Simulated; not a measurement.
## Field-gradient calculation of RbBePO4 (part 1 of 2)

RbBePO4 (Pna2₁, 28 atoms in the cell), computed with DFT, PBE, plane-wave PAW, default files, scalar-relativistic, no spin polarisation.

The structure derives from a Materials Project entry. Figures and captions count atoms from 1; the log counts them from 0 in places.

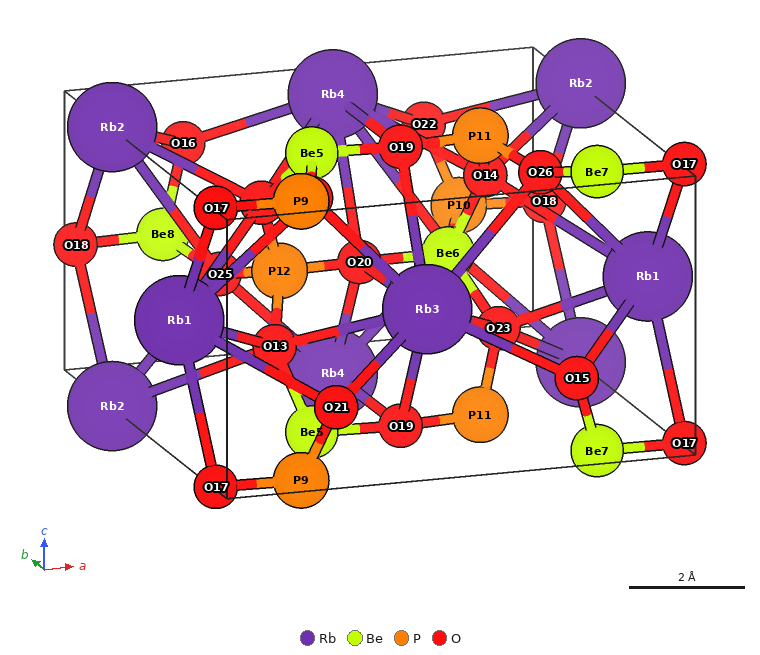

Fig. 1: The input geometry (ball-and-stick view of the cell of the calculation, seen slightly off an axis; atoms are numbered from 1 in the order of the input).

### Input
```yaml
crystal:
  lattice:
    - [8.649972, 0.0, 0.0]
    - [0.0, 8.739072, 0.0]
    - [0.0, 0.0, 5.06247]
  atoms:
    - { symbol: Rb, position: [0.999496, 0.292127, 0.505241] }
    - { symbol: Rb, position: [0.000504, 0.707873, 0.005241] }
    - { symbol: Rb, position: [0.499496, 0.207873, 0.505241] }
    - { symbol: Rb, position: [0.500504, 0.792127, 0.005241] }
    - { symbol: Be, position: [0.322319, 0.407109, 0.000831] }
    - { symbol: Be, position: [0.677681, 0.592891, 0.500831] }
    - { symbol: Be, position: [0.822319, 0.092891, 0.000831] }
    - { symbol: Be, position: [0.177681, 0.907109, 0.500831] }
    - { symbol: P, position: [0.186323, 0.080252, 0.999847] }
    - { symbol: P, position: [0.813677, 0.919748, 0.499847] }
    - { symbol: P, position: [0.686323, 0.419748, 0.999847] }
    - { symbol: P, position: [0.313677, 0.580252, 0.499847] }
    - { symbol: O, position: [0.260922, 0.458836, 0.293904] }
    - { symbol: O, position: [0.739078, 0.541164, 0.793904] }
    - { symbol: O, position: [0.760922, 0.041164, 0.293904] }
    - { symbol: O, position: [0.239078, 0.958836, 0.793904] }
    - { symbol: O, position: [0.01011, 0.09773, 0.996077] }
    - { symbol: O, position: [0.98989, 0.90227, 0.496077] }
    - { symbol: O, position: [0.51011, 0.40227, 0.996077] }
    - { symbol: O, position: [0.48989, 0.59773, 0.496077] }
    - { symbol: O, position: [0.242925, 0.028251, 0.276856] }
    - { symbol: O, position: [0.757075, 0.971749, 0.776856] }
    - { symbol: O, position: [0.742925, 0.471749, 0.276856] }
    - { symbol: O, position: [0.257075, 0.528251, 0.776856] }
    - { symbol: O, position: [0.239093, 0.735281, 0.428744] }
    - { symbol: O, position: [0.760907, 0.264719, 0.928744] }
    - { symbol: O, position: [0.739093, 0.764719, 0.428744] }
    - { symbol: O, position: [0.260907, 0.235281, 0.928744] }
kpoints:
  mp_grid: { grid: [3, 3, 5] }
scf:
  occupations: { method: fermi_dirac, width: 0.02 }
hamiltonian:
  xc: pbe
  pseudopotentials: { kind: paw }
output:
  forces: true
  stress: true
  populations: true
  efg:
    quadrupole_moments_barn: { Rb: 0.1335, Be: 0.05288, O: -0.02558 }
    contact_densities: true
```

Run on 1 thread of Intel Xeon @ 2.90GHz (Ice Lake), 16 GiB of memory available, shared host.

Launched with:
```bash
dft run input.yaml --threads 1 --pin off --max-ram 2560MiB --backend cpu --events-out ev --progress --plain --runs-dir out
```

### Output
```
Rb: output.efg is read without spin–orbit coupling, which moves field gradients at and beside such atoms by some per cent and up to a factor of two; PAW files take it under magnetization.noncollinear and magnetization.spin_orbit
Engine: dft, x86_64-unknown-linux-gnu
Pseudopotentials: kind: paw
Pseudopotential: Rb, paw, valence charge 9, recommended cutoff 420 eV (normal), Rb.paw
Pseudopotential: Be, paw, valence charge 2, recommended cutoff 420 eV (normal), Be.paw
Pseudopotential: P, paw, valence charge 5, recommended cutoff 420 eV (normal), P.paw
Pseudopotential: O, paw, valence charge 6, recommended cutoff 420 eV (normal), O.paw
Functional definition: PBE
  parameter kappa = 0.804
  parameter beta = 0.06672455060314922
  exchange = pbe_x(kappa = kappa, mu = beta*pi^2/3)
  correlation = pbe_c(beta = beta)
Crystal: 28 atoms, lattice volume = 382.686 Å³
Basis set: ecut = 420 eV, 7525 PW (Γ), exchange–correlation on 120×120×72 points (8 copies of the dense FFT grid, shifted against one another)
Bands: 108, of which v1, the nominal top of the filled ones, is band 80 counted from 1 (79 counted from 0)
Symmetry: 4 space group operations
Space group: Pna21 (ITA 33), of the structure as read, at distance tolerance 7.3e-5 Å
k-points: 12 of 45 (time reversal used)
Non-local potential: Rb, projectors of the file, l = 0: 3, l = 1: 2, l = 2: 2
Non-local potential: Be, projectors of the file, l = 0: 2, l = 1: 2, l = 2: 1
Non-local potential: P, projectors of the file, l = 0: 2, l = 1: 2, l = 2: 2
Non-local potential: O, projectors of the file, l = 0: 2, l = 1: 2, l = 2: 1
PAW form: soft (Blöchl's): semilocal exchange-correlation on the pseudo side does not see the compensation charge
PAW one-centre angular grid: Rb, 110 points (default); XC on 64 Gauss nodes
PAW one-centre angular grid: Be, 110 points (default); XC on 64 Gauss nodes
PAW one-centre angular grid: P, 110 points (default); XC on 64 Gauss nodes
PAW one-centre angular grid: O, 110 points (default); XC on 64 Gauss nodes
Initial density: superposition of atomic densities (neutral atoms: chi_scale 0, normalization atom), corrected by the library's trained network
Initial wavefunctions: pseudopotential atomic-orbital guess
Functional: x = pbe(κ = 0.804, μ = 0.2195149727645171), c = pbe(β = 0.06672455060314922)
SCF iter   1: F=—  HF=-25571.733026 eV  |F-HF|=—  |Δ(HF+E_count)|=         —  Δρ=1.19e-3  dr2=3.16e-3  ethr=1.77e-3  ⟨swp⟩=8.0  Hψ=7104  notcnv=0  defer=132
preconditioner: auto → Resta (q_TF=auto, 2.359 Å⁻¹)  ε∞=3.0  [insulator: Δε(μ)=5.283 eV  Ē_g=16.966 eV  σ=0.020 eV  W_gap=1.00  n_scr=78 (ndim 8)  ℏωp=24.0 eV  f_vac=0.083  D(μ)=0.00/eV (n_scr^D=0)  ε∞_Penn≈3.0]
SCF iter   2: F=—  HF=-25571.735840 eV  |F-HF|=—  |Δ(HF+E_count)|=   2.81e-3  Δρ=6.57e-4  dr2=8.44e-4  ethr=1.97e-6  ⟨swp⟩=3.4  Hψ=3011  notcnv=0  defer=262
SCF iter   3: F=—  HF=-25571.737427 eV  |F-HF|=—  |Δ(HF+E_count)|=   1.59e-3  Δρ=2.92e-4  dr2=2.73e-4  ethr=5.27e-7  ⟨swp⟩=2.4  Hψ=2041  notcnv=0  defer=262
SCF iter   4: F=—  HF=-25571.737521 eV  |F-HF|=—  |Δ(HF+E_count)|=   9.41e-5  Δρ=6.35e-5  dr2=1.77e-5  ethr=1.71e-7  ⟨swp⟩=2.9  Hψ=2002  notcnv=0  defer=262
SCF iter   5: F=—  HF=-25571.737253 eV  |F-HF|=—  |Δ(HF+E_count)|=   2.68e-4  Δρ=3.03e-5  dr2=3.61e-6  ethr=1.10e-8  ⟨swp⟩=2.7  Hψ=2007  notcnv=0  defer=262
SCF iter   6: F=—  HF=-25571.737254 eV  |F-HF|=—  |Δ(HF+E_count)|=   8.87e-7  Δρ=1.14e-5  dr2=4.01e-7  ethr=2.26e-9  ⟨swp⟩=2.6  Hψ=1905  notcnv=0  defer=262
SCF iter   7: F=-25571.737254 eV  HF=-25571.737254 eV  |F-HF|=1.71e-8  |Δ(HF+E_count)|=   2.23e-7  Δρ=5.46e-6  dr2=7.71e-8  ethr=6.25e-11  ⟨swp⟩=17.4  Hψ=8931  notcnv=0
SCF 1 converged in 7 iterations: F = -25571.737254 eV  dr2 = 7.71e-8
  greatest PAW one-centre occupation: 0.973 electrons in one spin orbital (limit 2), on the Rb atom at site 3 (counted from 0), in its partial waves of l = 0
```

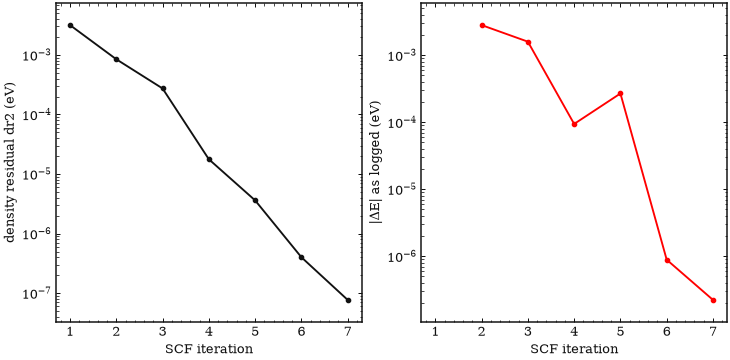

Fig. 2: Convergence of the self-consistent field: density residual dr2 and size of the energy change against the SCF iteration. The residual falls at every step.

```
SCF converged after 7 iterations
Free energy (F): -25571.737254 eV
Harris-Foulkes:  -25571.737254 eV  (|F-HF|=1.71e-8)
Internal energy: -25571.737254 eV  (E = F + TS)
E sigma→0 (E₀):  -25571.737254 eV
Fermi energy:    6.562852 eV
--- Per-component energies (eV) ---
  E_band       = -653.563196
  E_kinetic    = 4019.345114
  E_local      = -9923.733742  (includes V_loc(G=0)·N_el)
  E_nonlocal   = 1600.569047
  E_hartree    = 3410.768028
  E_xc         = -2046.022776
  E_vxc        = -2404.028125  (∫ρ·V_xc dr)
  E_paw        = -15526.664596  (= ΣΔE_a)
  E_vpaw       = -767.305123  (= ΣTr[D̂ρ^β])
  E_aug_tail   = 0.040344  (compensation charges beyond the density's cutoff)
  E_ewald      = -7106.038673
  E_smearing   = -0.000000  (= −TS)
  E_closure    = -0.000000  (closes the sum)
  Σ components = -25571.737254   (vs F -25571.737254, Δ=0.00e0)
--- Forces (eV/Å), atoms counted from 1 ---
  atom   1  Rb    -0.04228910     0.08963839     0.01000563
  atom   2  Rb     0.04228910    -0.08963839     0.01000563
  atom   3  Rb    -0.04228910    -0.08963839     0.01000563
  atom   4  Rb     0.04228910     0.08963839     0.01000563
  atom   5  Be     0.04544796     0.07985259     0.02138356
  atom   6  Be    -0.04544796    -0.07985259     0.02138356
  atom   7  Be     0.04544796    -0.07985259     0.02138356
  atom   8  Be    -0.04544796     0.07985259     0.02138356
  atom   9  P      0.09374135    -0.03586085     0.01953488
  atom  10  P     -0.09374135     0.03586085     0.01953488
  atom  11  P      0.09374135     0.03586085     0.01953488
  atom  12  P     -0.09374135    -0.03586085     0.01953488
  atom  13  O     -0.06009913    -0.04721118    -0.08700117
  atom  14  O      0.06009913     0.04721118    -0.08700117
  atom  15  O     -0.06009913     0.04721118    -0.08700117
  atom  16  O      0.06009913    -0.04721118    -0.08700117
  atom  17  O     -0.18051888     0.08142885     0.00349611
  atom  18  O      0.18051888    -0.08142885     0.00349611
  atom  19  O     -0.18051888    -0.08142885     0.00349611
  atom  20  O      0.18051888     0.08142885     0.00349611
  atom  21  O      0.07512574     0.02090538     0.08507637
  atom  22  O     -0.07512574    -0.02090538     0.08507637
  atom  23  O      0.07512574    -0.02090538     0.08507637
  atom  24  O     -0.07512574     0.02090538     0.08507637
  atom  25  O     -0.06833722     0.05851593    -0.05251648
  atom  26  O      0.06833722    -0.05851593    -0.05251648
  atom  27  O     -0.06833722    -0.05851593    -0.05251648
  atom  28  O      0.06833722     0.05851593    -0.05251648
  max |Σ_I F_I| component: 8.43e-5 eV/Å
--- Stress (GPa, compression-positive) ---
        1.016955       0.000000       0.000000
        0.000000       0.568698       0.000000
        0.000000       0.000000       0.725841
  P = ⅓ Tr σ = 0.7705 GPa (7.705 kbar)
```
